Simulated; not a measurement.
**Run report: TaN, single-point calculation**

The run: single-point calculation of TaN (6 atoms in the cell). Method and program: DFT PBE, scalar-relativistic, plane waves, PAW, no spin polarisation.

The structure derives from an entry of the Crystallography Open Database. It belongs to a series of runs on one base structure; here: bulk in the cell of the (1 1 1) plane. Figures and captions count atoms from 1; the log counts them from 0 in places.

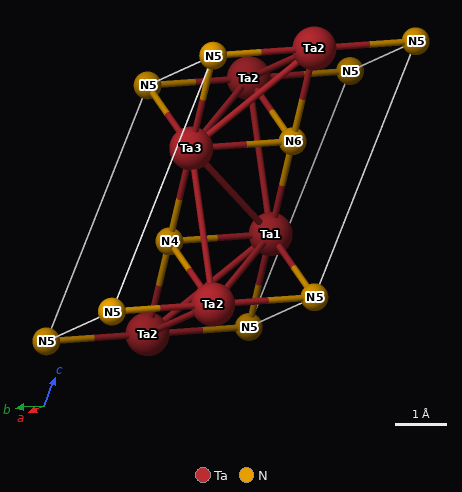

Fig. 1: The input geometry (ball-and-stick view of the reduced cell, seen at an oblique angle; atoms are numbered from 1 in the order of the input). An atom can appear more than once, as a periodic image.

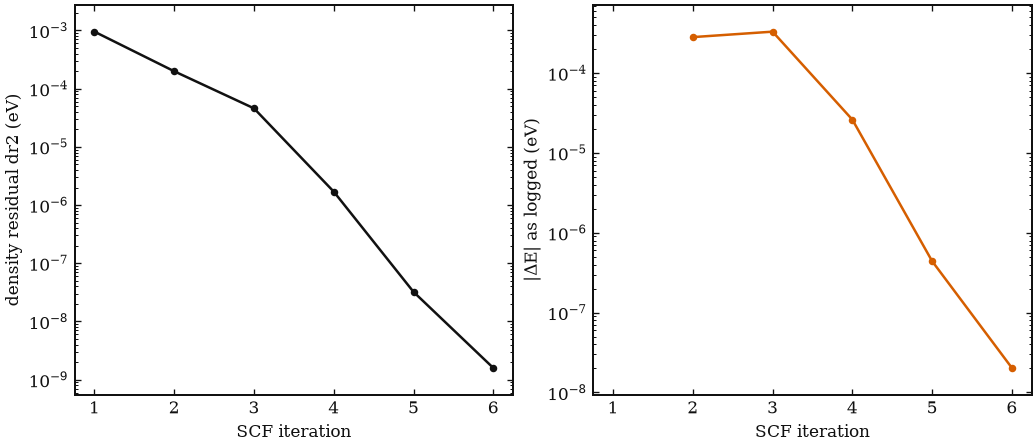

Fig. 2: Convergence of the self-consistent field: density residual dr2 and size of the energy change against the SCF iteration. The residual falls at every step.

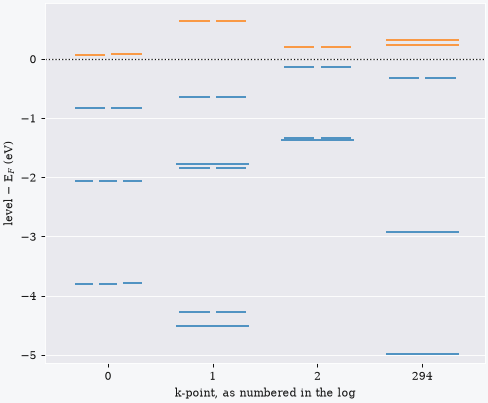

Fig. 3: Kohn–Sham levels near the Fermi level (dotted) at the few k-points that the log prints; levels within 0.02 eV of each other stand side by side. The system is metallic on the full mesh.

These pictures come from the run below.

Input file
```yaml
crystal:
  lattice:
    - [5.4100282311, 0.0, 0.0]
    - [-2.7050141156, 4.6852218833, 0.0]
    - [-1.8033427437, 0.0, 2.5503117657]
  atoms:
    - { symbol: Ta, position: [0.8333333333, 0.6666666667, 0.5] }
    - { symbol: Ta, position: [0.5, 0.0, 0.5] }
    - { symbol: Ta, position: [0.1666666667, 0.3333333333, 0.5] }
    - { symbol: "N", position: [0.3333333333, 0.6666666667, 0.0] }
    - { symbol: "N", position: [0.0, 0.0, 0.0] }
    - { symbol: "N", position: [0.6666666667, 0.3333333333, 0.0] }
basis:
  ecutwfc: 420
kpoints:
  mp_grid: { grid: [9, 9, 13] }
hamiltonian:
  xc: pbe
scf:
  occupations: { method: gaussian, width: 0.1 }
output:
  forces: true
  stress: true
  eigenvalues: true
```

Run as:
```bash
dft run input.yaml --threads 8 --pin off --max-ram 20480MiB --backend cpu --events-out ev --progress --plain --runs-dir out
```

Log
```
Warning: crystal.symmetry: narrowed to the stabiliser of the k-point mesh — unitary ops 24 → 12; excluded 12 operations that carry a point of the 9×9×13 mesh (shift [0, 0, 0]) off the mesh (the run samples exactly the mesh kpoints.mp_grid names, as under crystal.symmetry.detect: false, and its converged state has the mesh's symmetry, not the crystal's; ε∞, the Born charges and the force constants of a linear response (`dielectric:` by the response, `phonons.method: dfpt`) are averaged over those of the crystal's operations that the state keeps within a tolerance, where `mesh_tensors`, `unaveraged_element` or `gamma_mean_max_change_ev_ang2` stands beside them; a row that `dielectric.field_direction` solves alone is averaged likewise, with nothing beside; a Γ-centred mesh of equal divisions is mapped onto itself by every operation and keeps the whole group, as does a half-shifted one under kpoints.further_shifts: images)
Engine: dft, aarch64-unknown-linux-gnu
Pseudopotentials: kind: paw
Pseudopotential: Ta, paw, valence charge 13, recommended cutoff 420 eV (normal), Ta.paw
Pseudopotential: N, paw, valence charge 5, recommended cutoff 420 eV (normal), N.paw
Functional definition: PBE
  parameter kappa = 0.804
  parameter beta = 0.06672455060314922
  exchange = pbe_x(kappa = kappa, mu = beta*pi^2/3)
  correlation = pbe_c(beta = beta)
Crystal: 6 atoms, lattice volume = 64.643 Å³
Basis set: ecut = 420 eV, 1237 PW (Γ), exchange–correlation on 80×80×48 points (8 copies of the dense FFT grid, shifted against one another)
Bands: 33, of which v1, the nominal top of the filled ones, is band 27 counted from 1 (26 counted from 0)
Symmetry: 12 space group operations
k-points: 295 of 1053
Non-local potential: Ta, projectors of the file, l = 0: 3, l = 1: 2, l = 2: 2, l = 3: 1
Non-local potential: N, projectors of the file, l = 0: 2, l = 1: 2, l = 2: 1
PAW form: soft (Blöchl's): semilocal exchange-correlation on the pseudo side does not see the compensation charge
PAW one-centre angular grid: Ta, 590 points (default); XC on 64 Gauss nodes
PAW one-centre angular grid: N, 110 points (default); XC on 64 Gauss nodes
Initial density: superposition of atomic densities (neutral atoms: chi_scale 0, normalization atom), corrected by the library's trained network
Initial wavefunctions: pseudopotential atomic-orbital guess
Functional: x = pbe(κ = 0.804, μ = 0.2195149727645171), c = pbe(β = 0.06672455060314922)
SCF iter   1: F=—  HF=-30953.757484 eV  |F-HF|=—  |Δ(HF+E_count)|=         —  Δρ=1.79e-3  dr2=9.54e-4  ethr=1.77e-3  ⟨swp⟩=5.1  Hψ=38724  notcnv=0
preconditioner: auto → Kerker (q_TF=auto, 2.648 Å⁻¹)  [metal: Δε(μ)=0.004 eV  Ē_g=9.557 eV  σ=0.100 eV  W_gap=0.02  n_scr=18 (ndim 8)  ℏωp=25.3 eV  f_vac=0.000  D(μ)=2.74/eV (n_scr^D=20)]
SCF iter   2: F=—  HF=-30953.757202 eV  |F-HF|=—  |Δ(HF+E_count)|=   2.82e-4  Δρ=9.95e-4  dr2=1.99e-4  ethr=1.77e-6  ⟨swp⟩=2.0  Hψ=20027  notcnv=0
SCF iter   3: F=—  HF=-30953.757532 eV  |F-HF|=—  |Δ(HF+E_count)|=   3.30e-4  Δρ=3.78e-4  dr2=4.59e-5  ethr=3.69e-7  ⟨swp⟩=2.4  Hψ=13735  notcnv=0
SCF iter   4: F=—  HF=-30953.757558 eV  |F-HF|=—  |Δ(HF+E_count)|=   2.61e-5  Δρ=5.93e-5  dr2=1.70e-6  ethr=8.51e-8  ⟨swp⟩=2.0  Hψ=13215  notcnv=0
iter 5 did not close the SCF: its close was put off for the readings that it lacked (scf_convergence_deferred on its scf_iter line)
SCF iter   5: F=-30953.757558 eV  HF=-30953.757558 eV  |F-HF|=1.03e-8  |Δ(HF+E_count)|=   4.41e-7  Δρ=9.88e-6  dr2=3.22e-8  ethr=3.16e-9  ⟨swp⟩=2.0  Hψ=13650  notcnv=0
SCF iter   6: F=-30953.757558 eV  HF=-30953.757558 eV  |F-HF|=2.51e-10  |Δ(HF+E_count)|=   2.03e-8  Δρ=2.28e-6  dr2=1.59e-9  ethr=5.96e-11  ⟨swp⟩=4.8  Hψ=37048  notcnv=0
SCF 1 converged in 6 iterations: F = -30953.757558 eV  dr2 = 1.59e-9
  greatest PAW one-centre occupation: 0.999 electrons in one spin orbital (limit 2), on the Ta atom at site 2 (counted from 0), in its partial waves of l = 0
SCF converged after 6 iterations
Free energy (F): -30953.757558 eV
Harris-Foulkes:  -30953.757558 eV  (|F-HF|=2.51e-10)
Internal energy: -30953.743849 eV  (E = F + TS)
E sigma→0 (E₀):  -30953.750704 eV
Entropy (-TS):   -0.013709 eV (-2.285 meV/atom)
Fermi energy:    21.402560 eV
--- Per-component energies (eV) ---
  E_band       = -147.577968
  E_kinetic    = 1501.197633
  E_local      = -1776.535401  (includes V_loc(G=0)·N_el)
  E_nonlocal   = 179.458283
  E_hartree    = 596.659701
  E_xc         = -839.866019
  E_vxc        = -847.263333  (∫ρ·V_xc dr)
  E_paw        = -25572.668803  (= ΣΔE_a)
  E_vpaw       = -397.754862  (= ΣTr[D̂ρ^β])
  E_aug_tail   = 0.000467  (compensation charges beyond the density's cutoff)
  E_ewald      = -5041.989711
  E_smearing   = -0.013709  (= −TS)
  E_closure    = 0.000000  (closes the sum)
  Σ components = -30953.757558   (vs F -30953.757558, Δ=0.00e0)
--- Forces (eV/Å), atoms counted from 1 ---
  atom   1  Ta     0.00000000     0.00000000     0.00000000
  atom   2  Ta     0.00000000     0.00000000     0.00000000
  atom   3  Ta     0.00000000    -0.00000000     0.00000000
  atom   4  N      0.00000000     0.00000000     0.00000000
  atom   5  N      0.00000000     0.00000000     0.00000000
  atom   6  N     -0.00000000     0.00000000    -0.00000000
  max |Σ_I F_I| component: 2.72e-27 eV/Å
--- Stress (GPa, compression-positive) ---
       -0.141894      -0.000000       0.672852
       -0.000000       0.065119       0.000000
        0.672852       0.000000      -0.054829
  P = ⅓ Tr σ = -0.0439 GPa (-0.439 kbar)
--- Band table (eV; the first three rows and the last of 295) ---
  k-point 0: bands = ["-48.0898", "-48.0238", "-48.0238", "-14.8809", "-14.8809", "-14.8350", "-14.8350", "-14.5060", "-14.5060", "-14.3442", "-14.3438", "-14.3396", "2.6605", "4.7692", "4.7692", "12.9756", "12.9756", "14.5969", "14.5969", "14.7283", "14.7283", "17.6076", "17.6076", "17.6094", "19.3350", "19.3380", "19.3380", "20.5685", "20.5685", "21.4751", "21.4777", "22.7872", "23.2341"]
  k-point 1: bands = ["-48.0868", "-48.0238", "-48.0238", "-14.9227", "-14.9227", "-14.7785", "-14.7785", "-14.5209", "-14.5209", "-14.3916", "-14.3484", "-14.3469", "2.7985", "4.7697", "4.7697", "13.0002", "13.0002", "14.5720", "14.5720", "14.7046", "14.7046", "16.8909", "17.1327", "17.1343", "19.5589", "19.5613", "19.6319", "20.7637", "20.7637", "22.0355", "22.0380", "22.3903", "22.3903"]
  k-point 2: bands = ["-48.0784", "-48.0238", "-48.0238", "-14.9485", "-14.9485", "-14.7300", "-14.7300", "-14.5436", "-14.5436", "-14.5278", "-14.3610", "-14.3596", "3.1904", "4.7704", "4.7704", "13.0328", "13.0328", "14.5318", "14.5318", "14.6835", "14.6835", "15.5513", "16.2403", "16.2420", "20.0261", "20.0716", "20.0739", "21.2730", "21.2730", "21.6006", "21.6006", "23.3150", "23.3174"]
  k-point 294: bands = ["-48.0675", "-48.0334", "-48.0334", "-15.0568", "-15.0568", "-14.6159", "-14.5421", "-14.5421", "-14.4607", "-14.4607", "-14.4236", "-14.4127", "3.5874", "5.1087", "5.1087", "12.0139", "12.0139", "14.0329", "14.1805", "14.1805", "14.4641", "14.4641", "16.2142", "16.4247", "18.4757", "21.0809", "21.0809", "21.6408", "21.7282", "22.6180", "23.1936", "23.1936", "23.4641"]
```

Key numbers

- outcome: converged
- space group (tolerance 0.01 Å): Fm-3m (225)
- electrons treated: 54
- free energy: −30953.7576 eV
- Fermi energy: 21.403 eV
- gap on the k-point mesh: none (metallic)
- pressure: −0.04 GPa
- largest force (length of the vector): under 0.001 eV/Å
- hardware: 8 threads of Arm Neoverse V1, 24 GiB of memory available, shared host
- wall time: 4.6 s (CPU time 34 s)
- peak memory: 0.77 GiB

Remarks

Warnings of the run: the k-point mesh lowers the symmetry that the run can use. Spin–orbit coupling is left out, which matters for Ta.
